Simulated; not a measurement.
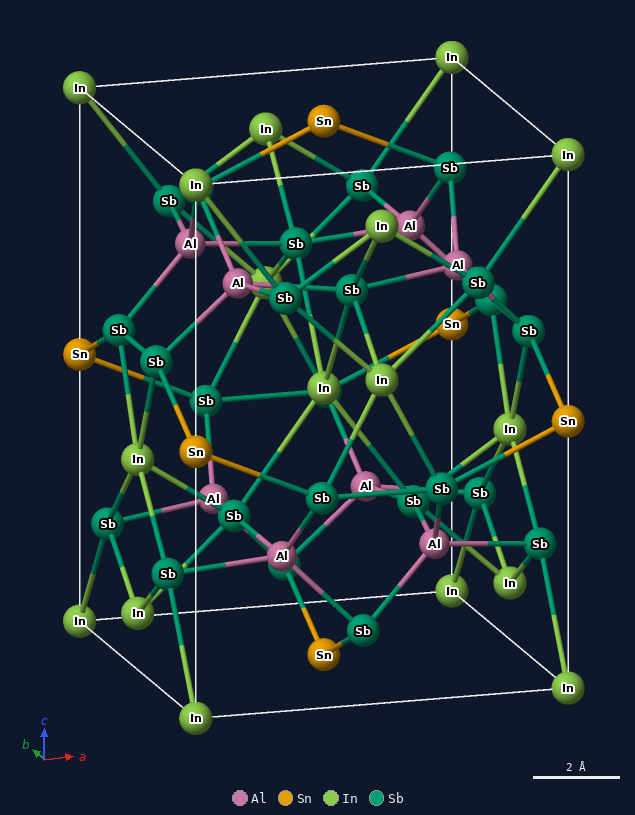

A ball-and-stick rendering, viewed slightly off an axis. The conventional unit cell is drawn as a box.

What is this?

- It has the composition Al4In3SnSb8.
- The atoms follow space group I-4m2 (No. 119); the Bravais lattice is body-centred tetragonal.
- The cell comprises 2 formula units: 8 Al, 6 In, 2 Sn, 16 Sb.
- Neighbours within bonding distance: Al 4, In 4 to 6 (mean 5.3), Sn 4 and Sb 5.

The model was built from a structure listed in the Materials Project, repeated into a supercell with a point defect put in. The atoms were relaxed in a fixed cell with the program, DFT PBE, scalar-relativistic, plane waves, PAW.

The PBE relaxation behind this (16 atoms in its input) took 18 s of wall time on 4 threads of Arm Neoverse N1, with a peak memory of 0.69 GiB. The host was shared with other jobs. The program was a development build.
